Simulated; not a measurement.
# SiNi3 (Pm-3m): relaxation of cell and atoms with revPBE

Aim: the relaxation of cell and atoms of SiNi3 with revPBE.

All numbers are computed with an electronic-structure code; they aren't measurements. Logs are shortened: lines on timing, memory, paths and dates and some standing lists are left out, and cuts for length are marked.

### 1 The crystal as given

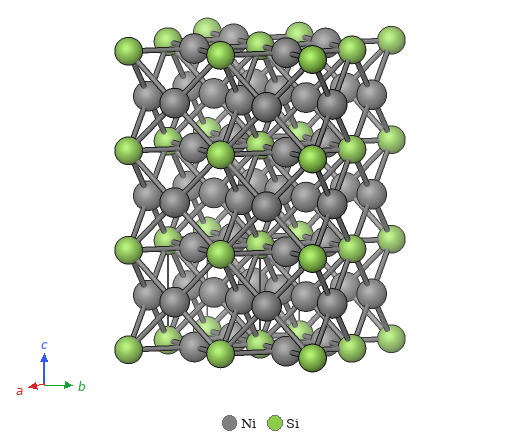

The structure, seen slightly off an axis (nickel grey, silicon green).

### 2 Relaxation of cell and atoms, revPBE, collinear spin, ferromagnetic start

File input.yaml:

```yaml
crystal:
  lattice:
    - [3.542, 0.0, 0.0]
    - [0.0, 3.542, 0.0]
    - [0.0, 0.0, 3.542]
  atoms:
    - { symbol: Ni, position: [0.5, 0.5, 0.0], spin: 1.0 }
    - { symbol: Ni, position: [0.5, 0.0, 0.5], spin: 1.0 }
    - { symbol: Ni, position: [0.0, 0.5, 0.5], spin: 1.0 }
    - { symbol: Si, position: [0.0, 0.0, 0.0] }
hamiltonian:
  xc: revpbe
  pseudopotentials: { kind: paw }
magnetization:
  spin_polarized: true
kpoints:
  mp_grid: { grid: [8, 8, 8] }
scf:
  occupations: { method: fermi_dirac, width: 0.05 }
output:
  forces: true
  stress: true
  eigenvalues: true
relax:
  f_tol: 0.01
  max_steps: 40
  cell: { stress_tol: 0.05 }
```

Potentials or basis: built-in PAW.

Launch:

```bash
$ dft run input.yaml --threads 2 --pin off --max-ram 5632MiB --backend cpu --events-out ev --progress --plain --runs-dir out
```

Log:

```text
Warning: RAYON_NUM_THREADS=2 ignored (pool sized by the plan → 2); use --threads N
Engine: dft, x86_64-unknown-linux-gnu
Pseudopotentials: kind: paw
Pseudopotential: Ni, paw, valence charge 18, recommended cutoff 420 eV (normal), Ni.paw
Pseudopotential: Si, paw, valence charge 4, recommended cutoff 420 eV (normal), Si.paw
Functional definition: revPBE
  parameter kappa = 1.245
  parameter beta = 0.06672455060314922
  exchange = pbe_x(kappa = kappa, mu = beta*pi^2/3)
  correlation = pbe_c(beta = beta)
Crystal: 4 atoms, lattice volume = 44.437 Å³
Basis set: ecut = 420 eV, 895 PW (Γ), exchange–correlation on 48×48×48 points (8 copies of the dense FFT grid, shifted against one another)
Bands: 37, of which v1, the nominal top of the filled ones, is band 29 counted from 1 (28 counted from 0)
Symmetry: 48 space group operations
Space group: Pm-3m (ITA 221), of the structure as read, at distance tolerance 3.5e-5 Å
Magnetic group: BNS 221.92 (UNI 1594), of the structure as read, at distance tolerance 3.5e-5 Å
k-points: 35 of 512
Non-local potential: Ni, projectors of the file, l = 0: 3, l = 1: 2, l = 2: 3, l = 3: 1
Non-local potential: Si, projectors of the file, l = 0: 2, l = 1: 2, l = 2: 2
PAW form: soft (Blöchl's): semilocal exchange-correlation on the pseudo side does not see the compensation charge
PAW frozen core: Ni, regenerated for the run's functional, and the local potential with it (the file was generated under x = pbe(κ = 0.804, μ = 0.2195149727645171), c = pbe(β = 0.06672455060314922))
PAW frozen core: Si, regenerated for the run's functional, and the local potential with it (the file was generated under x = pbe(κ = 0.804, μ = 0.2195149727645171), c = pbe(β = 0.06672455060314922))
PAW one-centre angular grid: Ni, 590 points (default); XC on 64 Gauss nodes
PAW one-centre angular grid: Si, 110 points (default); XC on 64 Gauss nodes
Initial density: superposition of atomic densities (chi_scale 0.1, normalization cell)
Starting moments: Σ|m| = 3 μB on 3 of 4 sites
Initial wavefunctions: pseudopotential atomic-orbital guess
Functional: x = revpbe(κ = 1.245, μ = 0.2195149727645171), c = pbe(β = 0.06672455060314922)
iter 1 solved again at ethr=2.09e-3 eV; its pass at ethr=3.10e-3 eV (dr2=1.21e0 eV) is discarded
SCF iter   1: F=—  HF=-18165.844067 eV  |F-HF|=—  |Δ(HF+E_count)|=         —  Δρ=4.51e-2 (↑4.51e-2 ↓3.48e-2)  dr2=1.22e0  dr2_m=1.76e-1  M=2.093 μB ∫|m|=2.444 μB  β_m=0.30  ethr=2.09e-3  ⟨swp⟩=1.1  Hψ=12290  notcnv=0
Mixer restart at iter 1: flushing history
preconditioner: auto → Kerker (q_TF=auto, 2.852 Å⁻¹)  [metal: Δε(μ)=0.038 eV  Ē_g=8.213 eV  σ=0.050 eV  W_gap=0.19  n_scr=18 (ndim 8)  ℏωp=32.5 eV  f_vac=0.000  D(μ)=2.93/eV (n_scr^D=26)]
spin=Collinear: Kerker preconditioning applied to the charge; magnetization (m = ρ↑ − ρ↓) channel mixes plain (no charge-response kernel on spin).
SCF iter   2: F=—  HF=-18166.034985 eV  |F-HF|=—  |Δ(HF+E_count)|=   1.91e-1  Δρ=3.94e-2 (↑1.81e-2 ↓3.94e-2)  dr2=3.92e-1  dr2_m=2.42e-1  M=1.799 μB ∫|m|=2.193 μB  β_m=0.33  ethr=2.09e-3  ⟨swp⟩=2.0  Hψ=3959  notcnv=0
SCF iter   3: F=—  HF=-18167.372197 eV  |F-HF|=—  |Δ(HF+E_count)|=    1.34e0  Δρ=4.05e-2 (↑1.71e-2 ↓4.05e-2)  dr2=4.33e-1  dr2_m=2.82e-1  M=1.556 μB ∫|m|=1.986 μB  β_m=0.24  ethr=6.75e-4  ⟨swp⟩=2.6  Hψ=4145  notcnv=0  defer=122
SCF iter   4: F=—  HF=-18168.172418 eV  |F-HF|=—  |Δ(HF+E_count)|=   8.00e-1  Δρ=3.58e-2 (↑1.85e-2 ↓3.58e-2)  dr2=2.97e-1  dr2_m=2.68e-1  M=1.331 μB ∫|m|=1.769 μB  β_m=0.12  ethr=6.75e-4  ⟨swp⟩=2.2  Hψ=3151  notcnv=0  defer=122
SCF iter   5: F=—  HF=-18168.359773 eV  |F-HF|=—  |Δ(HF+E_count)|=         —  Δρ=9.68e-2 (↑9.68e-2 ↓3.60e-2)  dr2=1.31e0  dr2_m=1.70e0  M=0.299 μB ∫|m|=0.480 μB  β_m=1.00  ethr=5.12e-4  ⟨swp⟩=2.5  Hψ=3903  notcnv=0  defer=123
Mixer restart at iter 5: flushing history
SCF iter   6: F=—  HF=-18171.198024 eV  |F-HF|=—  |Δ(HF+E_count)|=    2.84e0  Δρ=1.18e-1 (↑9.00e-2 ↓1.18e-1)  dr2=1.16e1  dr2_m=8.58e-2  M=0.055 μB ∫|m|=0.160 μB  β_m=0.83  ethr=8.62e-5  ⟨swp⟩=3.9  Hψ=7165  notcnv=0  defer=123
SCF iter   7: F=—  HF=-18177.773324 eV  |F-HF|=—  |Δ(HF+E_count)|=    6.58e0  Δρ=1.58e-1 (↑1.58e-1 ↓1.51e-1)  dr2=2.15e1  dr2_m=5.78e-3  M=0.065 μB ∫|m|=0.114 μB  β_m=0.38  ethr=8.62e-5  ⟨swp⟩=4.6  Hψ=9585  notcnv=0  defer=121
SCF iter   8: F=—  HF=-18170.575706 eV  |F-HF|=—  |Δ(HF+E_count)|=    7.20e0  Δρ=5.09e-2 (↑5.09e-2 ↓4.30e-2)  dr2=1.75e0  dr2_m=6.98e-3  M=0.070 μB ∫|m|=0.124 μB  β_m=0.79  ethr=8.62e-5  ⟨swp⟩=4.9  Hψ=9570  notcnv=0  defer=120
[... 57 lines left out ...]
SCF iter   6: F=—  HF=-18169.668057 eV  |F-HF|=—  |Δ(HF+E_count)|=   6.97e-8  Δρ=2.12e-6 (↑1.97e-6 ↓2.12e-6)  dr2=6.03e-9  dr2_m=2.57e-12  M=0.000 μB ∫|m|=0.000 μB  β_m=0.75  ethr=9.94e-12  ⟨swp⟩=2.4  Hψ=4206  notcnv=0
SCF iter   7: F=—  HF=-18169.668057 eV  |F-HF|=—  |Δ(HF+E_count)|=   2.61e-8  Δρ=6.12e-7 (↑5.67e-7 ↓6.12e-7)  dr2=4.97e-10  dr2_m=2.21e-13  M=0.000 μB ∫|m|=0.000 μB  β_m=0.87  ethr=9.94e-12  ⟨swp⟩=2.0  Hψ=4192  notcnv=0
SCF iter   8: F=—  HF=-18169.668057 eV  |F-HF|=—  |Δ(HF+E_count)|=   1.96e-9  Δρ=5.73e-8 (↑3.85e-8 ↓5.73e-8)  dr2=3.08e-12  dr2_m=3.86e-14  M=0.000 μB ∫|m|=0.000 μB  β_m=0.94  ethr=1.00e-12  ⟨swp⟩=2.0  Hψ=4258  notcnv=0
SCF iter   9: F=-18169.668057 eV  HF=-18169.668057 eV  |F-HF|=3.64e-12  |Δ(HF+E_count)|=  1.09e-11  Δρ=2.51e-8 (↑2.51e-8 ↓2.13e-8)  dr2=7.18e-13  dr2_m=1.46e-15  M=0.000 μB ∫|m|=0.000 μB  ethr=1.00e-12  ⟨swp⟩=3.0  Hψ=9025  notcnv=0
the starting moments were not kept: the SCF closed with an absolute magnetisation of 1.3e-7 μB, where they sum to 3 μB in size (3 sites). That is at most 0.1 of that sum. Measured as dr2_m measures the in/out step, that magnetisation stands 1.1e-14 eV from none, at or under the dr2_threshold of 4.0e-11 eV: it is no larger than a step whose dr2_m would equal this threshold.
SCF 4 converged in 9 iterations: F = -18169.668057 eV  dr2 = 7.18e-13
relax step   4: F+E_penalty+E_count = -18169.66805702 eV  Δ(F+E_penalty+E_count) = +2.307e-4 eV  max|allowed force component| = 1.570e-29 eV/Å  Δτ_max = 0.0000 Å  P = +0.046 GPa  Ω = 43.829 Å³  stress off target by 4.55e-2 GPa  SCF on the basis re-selected at this cell (its energy is not comparable with the rows above)  (9 SCF iters)
basis re-selected at this cell: Δ(F+E_penalty+E_count) = +2.307e-4 eV, ΔP = +0.010 GPa vs the last step (what re-selecting the basis moved, of the pressure what is left beyond the Pulay correction that the steps carried, after the strain that the cell walked since its last selection, with what the two solves' SCF thresholds leave and, on support functions, any second-order correction that the steps lacked; it is no measure of the basis error at this ecutwfc). This SCF's stress stands 4.55e-2 GPa from its target on what of the cell is left free (relax.cell.stress_tol is 5.00e-2 GPa) and its largest allowed force component is 1.57e-29 eV/Å (relax.f_tol is 1.00e-2 eV/Å): within both
SCF converged after 9 iterations
Magnetization: 0.0000 μB (29.0000 up, 29.0000 down)
Absolute magnetization: 0.0000 μB (∫|ρ↑−ρ↓|, with the PAW one-centre terms)
Spin contamination: 0.0000 ħ² per cell (⟨S²⟩ above its minimum at these occupations)
Per-site moments (μB) at R_I (Å): [(3.314082809451743e-8, 1.02840229399205), (3.314082774245099e-8, 1.02840229399205), (3.314082796850386e-8, 1.02840229399205), (-4.795127213258756e-9, 1.02840229399205)]
Free energy (F): -18169.668057 eV
Harris-Foulkes:  -18169.668057 eV  (|F-HF|=3.64e-12)
Internal energy: -18169.649181 eV  (E = F + TS)
E sigma→0 (E₀):  -18169.658619 eV
Entropy (-TS):   -0.018876 eV (-4.719 meV/atom)
Fermi energy:    17.244117 eV
--- Per-component energies (eV) ---
  E_band       = -859.254870
  E_kinetic    = 893.695781
  E_local      = -11703.871012  (includes V_loc(G=0)·N_el)
  E_nonlocal   = 1931.371639
  E_hartree    = 4990.047352
  E_xc         = -312.466431
  E_vxc        = -378.422970  (∫ρ·V_xc dr)
  E_paw        = -5417.569194  (= ΣΔE_a)
  E_vpaw       = -1582.124809  (= ΣTr[D̂ρ^β])
  E_aug_tail   = 0.001679  (compensation charges beyond the density's cutoff)
  E_ewald      = -8550.745584
  E_core_change = -0.113411  (= ΣΔE_core)
  E_smearing   = -0.018876  (= −TS)
  E_closure    = -0.000000  (closes the sum)
  Σ components = -18169.668057   (vs F -18169.668057, Δ=0.00e0)
--- Forces (eV/Å), atoms counted from 1 ---
  atom   1  Ni    -0.00000000    -0.00000000    -0.00000000
  atom   2  Ni    -0.00000000    -0.00000000    -0.00000000
  atom   3  Ni    -0.00000000     0.00000000     0.00000000
  atom   4  Si     0.00000000     0.00000000    -0.00000000
  max |Σ_I F_I| component: 1.06e-29 eV/Å
--- Stress (GPa, compression-positive) ---
        0.045520       0.000000       0.000000
        0.000000       0.045520      -0.000000
        0.000000      -0.000000       0.045520
  P = ⅓ Tr σ = 0.0455 GPa (0.455 kbar)
--- Band table (eV; the first three rows and the last of 70) ---
  k-point 0 ↑: bands = ["-86.0182", "-85.9853", "-85.9853", "-46.4297", "-46.4297", "-46.4297", "-46.3775", "-46.3775", "-46.3775", "-46.2225", "-46.2225", "-46.2225", "5.3796", "12.4181", "13.2506", "13.2506", "13.7678", "13.7678", "13.7678", "15.7272", "15.7272", "15.7272", "16.3134", "16.3134", "16.3134", "16.6273", "16.6273", "16.9547", "17.2740", "17.2740", "17.2740", "21.9184", "23.4470", "23.4470", "27.6449", "27.6449", "27.6449"]
  k-point 1 ↑: bands = ["-86.0171", "-85.9864", "-85.9853", "-46.4270", "-46.4270", "-46.4261", "-46.3783", "-46.3783", "-46.3777", "-46.2266", "-46.2243", "-46.2243", "5.5597", "12.4216", "12.9991", "13.3775", "13.7485", "13.7485", "13.8196", "15.4116", "15.4116", "15.6707", "15.8504", "16.4580", "16.4580", "16.6150", "16.6297", "16.8813", "17.2742", "17.6141", "17.6141", "22.2506", "23.4127", "24.0593", "27.0170", "27.0170", "27.2317"]
  k-point 2 ↑: bands = ["-86.0140", "-85.9895", "-85.9853", "-46.4199", "-46.4199", "-46.4168", "-46.3810", "-46.3810", "-46.3782", "-46.2372", "-46.2287", "-46.2287", "6.0821", "11.6563", "12.9637", "13.6781", "13.6781", "13.7245", "13.9604", "15.1257", "15.1257", "15.4166", "15.5184", "16.3281", "16.3281", "16.4100", "16.5871", "16.7136", "17.2746", "18.5796", "18.5796", "22.3966", "23.3169", "25.2295", "25.3315", "25.3315", "27.2915"]
  k-point 34 ↓: bands = ["-85.9962", "-85.9962", "-85.9962", "-46.4527", "-46.4527", "-46.4527", "-46.3780", "-46.3269", "-46.3269", "-46.3269", "-46.1919", "-46.1919", "9.1527", "13.0266", "13.0266", "13.0266", "13.5111", "13.5111", "13.5111", "15.0813", "15.0813", "15.0813", "15.8197", "15.8197", "15.8197", "16.0302", "16.0302", "16.7783", "17.0417", "17.0417", "17.0417", "18.3996", "21.1584", "21.1584", "21.1584", "33.5884", "33.5884"]
--- Relaxed structure (3 steps of the walk, 3 accepted, 1 SCFs on fresh bases) ---
  F+E_penalty+E_count = -18169.66805702 eV   max|allowed force component| = 1.570e-29 eV/Å   (the final SCF, on the basis selected at the relaxed cell)
  cell:  # Å, volume = 43.8291 Å³
    - [3.5257708405797823, -3.2098832406453924e-35, -3.209883240645393e-35]
    - [-3.2098832406453924e-35, 3.5257708405797823, -7.222237291452133e-35]
    - [-9.629649721936178e-35, -7.222237291452133e-35, 3.5257708405797823]
  atoms:
    - { symbol: Ni, position: [0.5, 0.5, 4.424974032159911e-39] }
    - { symbol: Ni, position: [0.5, -6.194963640471756e-38, 0.5] }
    - { symbol: Ni, position: [6.371962602358322e-37, 0.5, 0.5] }
    - { symbol: Si, position: [-3.1859813008436873e-37, 4.4249740288311554e-38, -1.3274922086177948e-38] }
```

Wall time 24 s (2 threads of Intel Xeon at 2.70GHz, shared host); peak memory 0.44 GiB.

What came out:

| Property | Result |
| --- | --- |
| Free energy | -18169.6681 eV |
| Relaxed volume | 10.96 Å³/atom |
| Relaxed cell | a = 3.526 Å, b = 3.526 Å, c = 3.526 Å, α = 90.00°, β = 90.00°, γ = 90.00° |
| Space group after relaxing (to 0.05 Å) | Pm-3m (No. 221) |
| Energy gained by relaxing | 1.3 meV/atom |
| Ionic steps | 4 |
| Pressure after relaxing | 0.0 GPa |
| Band gap on the k mesh | none (metal or under the smearing width) |
| Net moment | 0.00 μB per cell |
| Absolute moment | 0.00 μB per cell |

The path:
| step | energy change (eV) | largest force (eV/Å) | volume (Å³) |
| --- | --- | --- | --- |
| 1 | 0.0000 | 0.0000 | 44.44 |
| 2 | -0.0041 | 0.0000 | 44.11 |
| 3 | -0.0053 | 0.0000 | 43.83 |
| 4 | -0.0050 | 0.0000 | 43.83 |

Final structure:
```cif
data_structure
_symmetry_space_group_name_H-M 'P 1'
_symmetry_Int_Tables_number 1
_cell_length_a 3.5258
_cell_length_b 3.5258
_cell_length_c 3.5258
_cell_angle_alpha 90.000
_cell_angle_beta 90.000
_cell_angle_gamma 90.000
_cell_volume 43.83
loop_
_atom_site_label
_atom_site_type_symbol
_atom_site_fract_x
_atom_site_fract_y
_atom_site_fract_z
_atom_site_occupancy
Ni1 Ni 0.50000 0.50000 0.00000 1
Ni2 Ni 0.50000 0.00000 0.50000 1
Ni3 Ni 0.00000 0.50000 0.50000 1
Si1 Si 0.00000 0.00000 0.00000 1
```

Levels at points of the mesh, in eV from the Fermi level:
Spin up:
| k point | band 27 | band 28 | band 29 | band 30 | band 31 | band 32 |
| --- | --- | --- | --- | --- | --- | --- |
| (0.00, 0.00, 0.00) | -0.62 | -0.29 | 0.03 | 0.03 | 0.03 | 4.67 |
| (0.00, 0.00, -0.50) | -1.13 | -0.55 | 0.03 | 3.52 | 3.52 | 5.05 |
| (0.00, -0.50, -0.50) | -1.08 | -1.00 | -0.93 | 0.63 | 0.63 | 5.48 |
| (-0.50, -0.50, -0.50) | -1.21 | -0.47 | -0.20 | -0.20 | -0.20 | 1.16 |
Spin down:
```
              k point  band 26  band 27  band 28  band 29  band 30  band 31  band 32  band 33
   (0.00, 0.00, 0.00)    -0.62    -0.62    -0.29     0.03     0.03     0.03     4.67     6.20
  (0.00, 0.00, -0.50)    -1.28    -1.13    -0.55     0.03     3.52     3.52     5.05     5.17
 (0.00, -0.50, -0.50)    -1.41    -1.08    -1.00    -0.93     0.63     0.63     5.48     6.22
(-0.50, -0.50, -0.50)    -1.21    -1.21    -0.47    -0.20    -0.20    -0.20     1.16     3.91
```

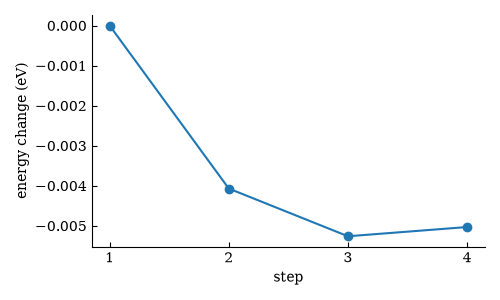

Energy along the run.

Caveat: the plane-wave basis is chosen anew once the cell has moved, so the energies of steps on either side of that aren't comparable; the PAW data sets come from PBE, with cores solved anew for the run's functional, which leaves a small shift of forces and pressure; the starting moments weren't kept.
